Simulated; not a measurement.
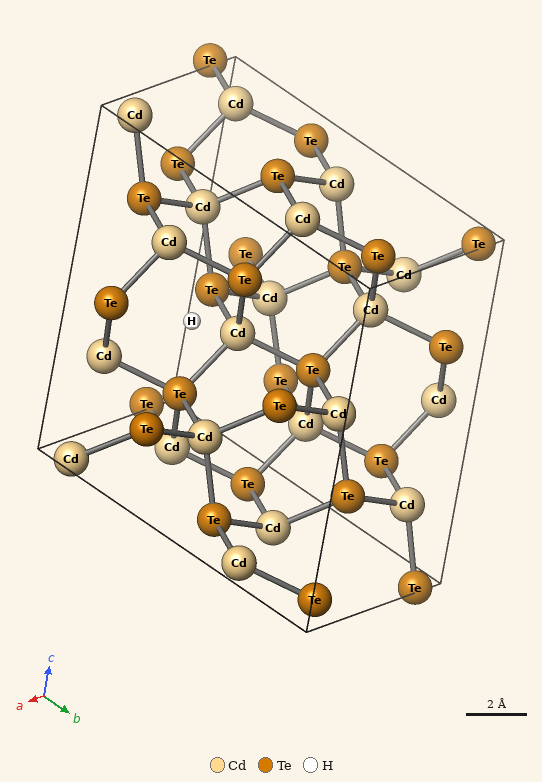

*The input geometry (ball-and-stick view of the cell of the calculation, seen slightly off an axis). An atom can appear more than once, as a periodic image.*

## Cd16Te16H (charge +1): single-point calculation (part 1 of 2)

The run: single-point calculation of Cd16Te16H (defect cell, 33 atoms in the cell, total charge +1). Method and program: DFT, PBE, plane waves, PAW, spin-polarised.

The structure derives from a Materials Project entry.

Log:
```
Engine: dft, x86_64-unknown-linux-gnu
Pseudopotentials: kind: paw
Pseudopotential: Cd, paw, valence charge 20, recommended cutoff 420 eV (normal), Cd.paw
Pseudopotential: Te, paw, valence charge 16, recommended cutoff 420 eV (normal), Te.paw
Pseudopotential: H, paw, valence charge 1, recommended cutoff 420 eV (normal), H.paw
Functional definition: PBE
  parameter kappa = 0.804
  parameter beta = 0.06672455060314922
  exchange = pbe_x(kappa = kappa, mu = beta*pi^2/3)
  correlation = pbe_c(beta = beta)
Crystal: 33 atoms, lattice volume = 1160.676 Å³
Basis set: ecut = 420 eV, 22741 PW (Γ), exchange–correlation on 150×150×162 points (8 copies of the dense FFT grid, shifted against one another)
Bands: 347, of which v1, the nominal top of the filled ones, is band 288 counted from 1 (287 counted from 0)
Symmetry: 2 space group operations
Space group: Cm (ITA 8), of the structure as read, at distance tolerance 1.1e-4 Å
Magnetic group: BNS 8.32 (UNI 39), of the structure as read, at distance tolerance 1.1e-4 Å
k-points: 3 of 8 (time reversal used)
Non-local potential: Cd, projectors of the file, l = 0: 3, l = 1: 2, l = 2: 2, l = 3: 1
Non-local potential: Te, projectors of the file, l = 0: 2, l = 1: 2, l = 2: 2, l = 3: 2
Non-local potential: H, projectors of the file, l = 0: 2, l = 1: 1
PAW form: soft (Blöchl's): semilocal exchange-correlation on the pseudo side does not see the compensation charge
PAW one-centre angular grid: Cd, 590 points (default); XC on 64 Gauss nodes
PAW one-centre angular grid: Te, 590 points (default); XC on 64 Gauss nodes
PAW one-centre angular grid: H, 110 points (default); XC on 64 Gauss nodes
Starting moments: Σ|m| = 1.001 μB on 13 of 33 sites
Initial wavefunctions: pseudopotential atomic-orbital guess
Functional: x = pbe(κ = 0.804, μ = 0.2195149727645171), c = pbe(β = 0.06672455060314922)
iter 1 solved again at ethr=1.76e-3 eV; its pass at ethr=3.10e-3 eV (dr2=1.02e1 eV) is discarded
SCF iter   1: F=—  HF=-243788.239363 eV  |F-HF|=—  |Δ(HF+E_count)|=         —  Δρ=1.09e-2 (↑1.09e-2 ↓1.02e-2)  dr2=1.02e1  dr2_m=7.59e-2  M=0.732 μB ∫|m|=0.737 μB  β_m=0.30  ethr=1.76e-3  ⟨swp⟩=2.7  Hψ=9986  notcnv=0
preconditioner: auto → none  [metal: Δε(μ)=0.007 eV  Ē_g=10.563 eV  σ=0.010 eV  W_gap=0.37  n_scr=292 (ndim 8)  ℏωp=18.5 eV  f_vac=0.169  D(μ)=49.29/eV (n_scr^D=416)  sad-step TF]
SCF iter   2: F=—  HF=-243787.029917 eV  |F-HF|=—  |Δ(HF+E_count)|=    1.21e0  Δρ=9.24e-3 (↑9.24e-3 ↓8.06e-3)  dr2=6.35e0  dr2_m=9.29e-2  M=0.985 μB ∫|m|=0.992 μB  β_m=0.30  ethr=1.76e-3  ⟨swp⟩=2.0  Hψ=2287  notcnv=0
SCF iter   3: F=—  HF=-243786.322101 eV  |F-HF|=—  |Δ(HF+E_count)|=   7.08e-1  Δρ=8.09e-3 (↑8.09e-3 ↓5.92e-3)  dr2=6.75e0  dr2_m=3.42e-2  M=0.000 μB ∫|m|=0.162 μB  β_m=0.30  ethr=1.10e-3  ⟨swp⟩=3.0  Hψ=2784  notcnv=0  defer=316
SCF iter   4: F=—  HF=-243785.410764 eV  |F-HF|=—  |Δ(HF+E_count)|=   9.11e-1  Δρ=4.85e-3 (↑4.85e-3 ↓3.97e-3)  dr2=1.91e0  dr2_m=1.25e-2  M=0.000 μB ∫|m|=0.227 μB  β_m=0.30  ethr=1.10e-3  ⟨swp⟩=2.2  Hψ=2418  notcnv=0  defer=314
SCF iter   5: F=—  HF=-243785.255322 eV  |F-HF|=—  |Δ(HF+E_count)|=   1.55e-1  Δρ=4.29e-3 (↑4.29e-3 ↓2.08e-3)  dr2=2.90e-1  dr2_m=9.04e-2  M=1.000 μB ∫|m|=1.006 μB  β_m=0.30  ethr=3.31e-4  ⟨swp⟩=3.0  Hψ=2044  notcnv=0  defer=318
SCF iter   6: F=—  HF=-243785.335055 eV  |F-HF|=—  |Δ(HF+E_count)|=   7.97e-2  Δρ=3.50e-3 (↑3.50e-3 ↓1.80e-3)  dr2=1.39e-1  dr2_m=7.01e-2  M=1.000 μB ∫|m|=1.013 μB  β_m=0.30  ethr=5.04e-5  ⟨swp⟩=2.5  Hψ=2100  notcnv=0  defer=318
SCF iter   7: F=—  HF=-243785.382235 eV  |F-HF|=—  |Δ(HF+E_count)|=   4.72e-2  Δρ=2.82e-3 (↑2.82e-3 ↓1.64e-3)  dr2=5.10e-2  dr2_m=5.10e-2  M=1.000 μB ∫|m|=1.021 μB  β_m=0.30  ethr=2.42e-5  ⟨swp⟩=3.7  Hψ=2176  notcnv=0  defer=313
SCF iter   8: F=—  HF=-243785.418499 eV  |F-HF|=—  |Δ(HF+E_count)|=   3.63e-2  Δρ=2.15e-3 (↑2.15e-3 ↓1.54e-3)  dr2=1.05e-2  dr2_m=3.58e-2  M=1.000 μB ∫|m|=1.029 μB  β_m=0.30  ethr=8.86e-6  ⟨swp⟩=2.5  Hψ=2473  notcnv=0  defer=313
SCF iter   9: F=—  HF=-243785.447494 eV  |F-HF|=—  |Δ(HF+E_count)|=   2.90e-2  Δρ=1.61e-3 (↑1.61e-3 ↓1.39e-3)  dr2=9.97e-4  dr2_m=2.38e-2  M=1.000 μB ∫|m|=1.036 μB  β_m=0.30  ethr=1.82e-6  ⟨swp⟩=2.5  Hψ=2101  notcnv=0  defer=313
SCF iter  10: F=—  HF=-243785.469288 eV  |F-HF|=—  |Δ(HF+E_count)|=   2.18e-2  Δρ=1.22e-3 (↑1.22e-3 ↓1.19e-3)  dr2=3.62e-4  dr2_m=1.54e-2  M=1.000 μB ∫|m|=1.043 μB  β_m=0.30  ethr=1.73e-7  ⟨swp⟩=3.0  Hψ=2789  notcnv=0  defer=313
SCF iter  11: F=—  HF=-243785.484518 eV  |F-HF|=—  |Δ(HF+E_count)|=   1.52e-2  Δρ=9.94e-4 (↑9.41e-4 ↓9.94e-4)  dr2=2.89e-4  dr2_m=9.94e-3  M=1.000 μB ∫|m|=1.048 μB  β_m=0.30  ethr=6.28e-8  ⟨swp⟩=3.0  Hψ=3379  notcnv=0  defer=313
Mixer restart at iter 11: flushing history
spin-set hold released at iteration 11 (site moments contracting): the magnetisation degrees of freedom join the quasi-Newton model from the next iteration; the mixer history was flushed
SCF iter  12: F=—  HF=-243785.495111 eV  |F-HF|=—  |Δ(HF+E_count)|=   1.06e-2  Δρ=8.17e-4 (↑7.42e-4 ↓8.17e-4)  dr2=4.94e-4  dr2_m=6.45e-3  M=1.000 μB ∫|m|=1.052 μB  β_m=0.52  ethr=5.01e-8  ⟨swp⟩=3.0  Hψ=2881  notcnv=0  defer=313
SCF iter  13: F=—  HF=-243785.516440 eV  |F-HF|=—  |Δ(HF+E_count)|=   2.13e-2  Δρ=2.57e-4 (↑2.57e-4 ↓1.95e-4)  dr2=1.81e-3  dr2_m=4.64e-4  M=1.000 μB ∫|m|=1.067 μB  β_m=0.52  ethr=5.01e-8  ⟨swp⟩=4.7  Hψ=4460  notcnv=0  defer=313
SCF iter  14: F=—  HF=-243785.518112 eV  |F-HF|=—  |Δ(HF+E_count)|=   1.67e-3  Δρ=7.36e-5 (↑7.36e-5 ↓6.28e-5)  dr2=6.71e-4  dr2_m=1.27e-5  M=1.000 μB ∫|m|=1.072 μB  β_m=0.47  ethr=5.01e-8  ⟨swp⟩=3.3  Hψ=3761  notcnv=0  defer=313
SCF iter  15: F=—  HF=-243785.518067 eV  |F-HF|=—  |Δ(HF+E_count)|=   4.45e-5  Δρ=3.89e-5 (↑3.89e-5 ↓2.85e-5)  dr2=4.87e-5  dr2_m=4.40e-6  M=1.000 μB ∫|m|=1.072 μB  β_m=0.50  ethr=5.01e-8  ⟨swp⟩=2.0  Hψ=3105  notcnv=0  defer=313
SCF iter  16: F=—  HF=-243785.518880 eV  |F-HF|=—  |Δ(HF+E_count)|=   8.13e-4  Δρ=1.89e-5 (↑1.89e-5 ↓1.20e-5)  dr2=1.06e-5  dr2_m=9.15e-7  M=1.000 μB ∫|m|=1.071 μB  β_m=0.50  ethr=8.46e-9  ⟨swp⟩=2.0  Hψ=3276  notcnv=0  defer=313
SCF iter  17: F=—  HF=-243785.518885 eV  |F-HF|=—  |Δ(HF+E_count)|=   4.22e-6  Δρ=6.79e-6 (↑6.79e-6 ↓5.74e-6)  dr2=2.65e-6  dr2_m=1.38e-7  M=1.000 μB ∫|m|=1.071 μB  β_m=0.44  ethr=1.84e-9  ⟨swp⟩=2.0  Hψ=2632  notcnv=0  defer=313
SCF iter  18: F=—  HF=-243785.518885 eV  |F-HF|=—  |Δ(HF+E_count)|=   2.06e-7  Δρ=2.46e-6 (↑2.46e-6 ↓1.92e-6)  dr2=1.73e-7  dr2_m=3.04e-8  M=1.000 μB ∫|m|=1.071 μB  β_m=0.43  ethr=4.60e-10  ⟨swp⟩=2.0  Hψ=2619  notcnv=0  defer=313
SCF iter  19: F=—  HF=-243785.518885 eV  |F-HF|=—  |Δ(HF+E_count)|=   9.89e-8  Δρ=1.20e-6 (↑1.20e-6 ↓1.03e-6)  dr2=3.33e-8  dr2_m=1.02e-8  M=1.000 μB ∫|m|=1.071 μB  β_m=0.42  ethr=1.74e-11  ⟨swp⟩=11.7  Hψ=10552  notcnv=0
SCF iter  20: F=—  HF=-243785.518885 eV  |F-HF|=—  |Δ(HF+E_count)|=   3.34e-8  Δρ=6.48e-7 (↑6.48e-7 ↓6.28e-7)  dr2=3.05e-9  dr2_m=3.82e-9  M=1.000 μB ∫|m|=1.071 μB  β_m=0.46  ethr=5.78e-12  ⟨swp⟩=3.0  Hψ=4648  notcnv=0
SCF iter  21: F=—  HF=-243785.518885 eV  |F-HF|=—  |Δ(HF+E_count)|=   1.59e-8  Δρ=3.69e-7 (↑3.69e-7 ↓3.44e-7)  dr2=1.46e-9  dr2_m=1.20e-9  M=1.000 μB ∫|m|=1.071 μB  β_m=0.48  ethr=1.00e-12  ⟨swp⟩=3.5  Hψ=5107  notcnv=0
SCF iter  22: F=-243785.518885 eV  HF=-243785.518885 eV  |F-HF|=2.33e-10  |Δ(HF+E_count)|=   5.59e-9  Δρ=1.88e-7 (↑1.38e-7 ↓1.88e-7)  dr2=8.42e-10  dr2_m=2.35e-10  M=1.000 μB ∫|m|=1.071 μB  ethr=1.00e-12  ⟨swp⟩=3.0  Hψ=4227  notcnv=0
SCF 1 converged in 22 iterations: F = -243785.518885 eV  dr2 = 8.42e-10
  greatest PAW one-centre occupation: 1.000 electrons in one spin orbital (limit 2), on the Cd atom at site 8 (counted from 0), in its partial waves of l = 0
```

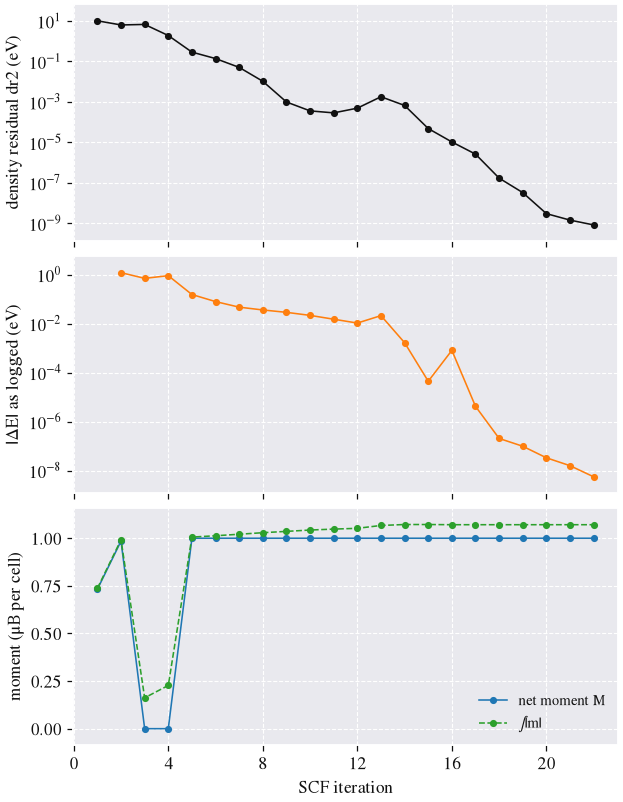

*Convergence of the self-consistent field: density residual dr2, size of the energy change and magnetic moment against the SCF iteration.*

The residual comes down, with one marked jump up, by a factor of about 4, at step 13. The net moment goes from 0.7 to 1.0 μB per cell, with excursions between 0.0 and 1.0 on the way.

```
SCF converged after 22 iterations
Magnetization: 1.0000 μB (288.5000 up, 287.5000 down)
Absolute magnetization: 1.0748 μB (∫|ρ↑−ρ↓|, with the PAW one-centre terms)
Spin contamination: 0.0059 ħ² per cell (⟨S²⟩ above its minimum at these occupations)
Per-site moments (μB) at R_I (Å): [(0.00042647074970584355, 1.1810703182811042), (0.002780913401991038, 1.1788737937093605), (0.00018072082996652041, 1.1819785914858547), (0.0032242542441434765, 1.1795417957465957), (0.0007848758771418571, 1.181300808935484), (0.0007848758771412535, 1.1813008089354835), (0.00018072082996660937, 1.1819785914858547), (0.003224254244143352, 1.1795417957465952), (0.008626619064264967, 1.182148448767458), (0.0013651298287848412, 1.1816222850539801), (0.0014680392187627507, 1.181465444972885), (0.0005115512401366857, 1.1814669887179836), (0.007843740065584094, 1.1821822019522064), (0.007843740065584102, 1.1821822019522066), (0.0014680392187628058, 1.1814654449728847), (0.0005115512401368256, 1.1814669887179838), (0.010143125555413681, 1.1797596198677613), (0.00225160949253434, 1.1823141132670414), (0.0003872700620107135, 1.1810703182811042), (0.006024966938421082, 1.1788737937093605), (0.00626662671604664, 1.181300808935484), (0.006266626716046735, 1.1813008089354835), (0.0003872700620106331, 1.1810703182811042), (0.006024966938421282, 1.1788737937093605), (0.00026995783646708405, 1.1816222850539801), (0.021363827516334043, 1.1818703399929136), (0.004408866648478512, 1.181833093600056), (0.02124060254222114, 1.1817221430939633), (0.0036585950262909557, 1.1814654449728847), (0.003658595026290849, 1.181465444972885), (0.004408866648478258, 1.1818330936000563), (0.021240602542221557, 1.181722143093964), (0.6949195970277665, 1.2471562150643876)]
Free energy (F): -243785.518885 eV
Harris-Foulkes:  -243785.518885 eV  (|F-HF|=2.33e-10)
Internal energy: -243785.518885 eV  (E = F + TS)
E sigma→0 (E₀):  -243785.518885 eV
Fermi energy:    6.428205 eV
--- Per-component energies (eV) ---
  E_band       = -13056.717872
  E_kinetic    = 10952.974957
  E_local      = -88960.663394  (includes V_loc(G=0)·N_el)
  E_nonlocal   = -4428.387768
  E_hartree    = 44655.125264
  E_xc         = -4805.894906
  E_vxc        = -5197.691130  (∫ρ·V_xc dr)
  E_paw        = -139935.631141  (= ΣΔE_a)
  E_vpaw       = -14733.197588  (= ΣTr[D̂ρ^β])
  E_aug_tail   = -0.003488  (compensation charges beyond the density's cutoff)
  E_ewald      = -61263.038410
  E_smearing   = -0.000000  (= −TS)
  E_closure    = 0.000000  (closes the sum)
  E_deformation_potential = 11.882850  (in the stress; not in F)
  Σ components = -243785.518885   (vs F -243785.518885, Δ=0.00e0)
--- Forces (eV/Å), atoms counted from 1 ---
  atom   1  Cd     0.00000000    -0.00009151     0.02154598
  atom   2  Cd     0.00000000     0.00454505     0.02257923
  atom   3  Cd     0.00190829     0.00287360     0.01652437
  atom   4  Cd    -0.00117700    -0.00010524     0.02341627
  atom   5  Cd    -0.00123851    -0.00434012     0.02381966
  atom   6  Cd     0.00123851    -0.00434012     0.02381966
  atom   7  Cd    -0.00190829     0.00287360     0.01652437
  atom   8  Cd     0.00117700    -0.00010524     0.02341627
  atom   9  Cd     0.00000000    -0.00065366     0.00819348
  atom  10  Cd     0.00000000    -0.00476176     0.02394169
  atom  11  Cd    -0.00087710    -0.00049806     0.02009138
  atom  12  Cd    -0.00298745     0.00188105     0.01073191
  atom  13  Cd     0.00387728     0.00081046     0.01956447
  atom  14  Cd    -0.00387728     0.00081046     0.01956447
  atom  15  Cd     0.00087710    -0.00049806     0.02009138
  atom  16  Cd     0.00298745     0.00188105     0.01073191
  atom  17  Te    -0.00000000     0.00038358    -0.01463622
  atom  18  Te    -0.00000000    -0.00491909    -0.02444752
  atom  19  Te    -0.00030211     0.00016199    -0.02259642
  atom  20  Te    -0.00120666     0.00185636    -0.01701588
  atom  21  Te     0.00289012     0.00022192    -0.01979841
  atom  22  Te    -0.00289012     0.00022192    -0.01979841
  atom  23  Te     0.00030211     0.00016199    -0.02259642
  atom  24  Te     0.00120666     0.00185636    -0.01701588
  atom  25  Te    -0.00000000     0.00411122    -0.01881398
  atom  26  Te    -0.00000000    -0.00408127    -0.01760918
  atom  27  Te    -0.00219502    -0.00185945    -0.01491691
  atom  28  Te     0.00365453     0.00358790    -0.02024590
  atom  29  Te     0.00025609    -0.00138189    -0.02174479
  atom  30  Te    -0.00025609    -0.00138189    -0.02174479
  atom  31  Te     0.00219502    -0.00185945    -0.01491691
  atom  32  Te    -0.00365453     0.00358790    -0.02024590
  atom  33  H      0.00000000    -0.00094921     0.00356734
  max |Σ_I F_I| component: 1.97e-5 eV/Å
--- Band table (eV; the first three rows and the last of 6) ---
```

The run behind this (33 atoms in its input) took 99 s on 4 threads of Intel Xeon 6975P-C (Granite Rapids), with a peak memory of 7 GiB. Launch command: `dft run input.yaml --threads 4 --pin off --max-ram 10240MiB --backend cpu --events-out ev --progress --plain --runs-dir out`. The host was shared with other jobs. The program was a development build.
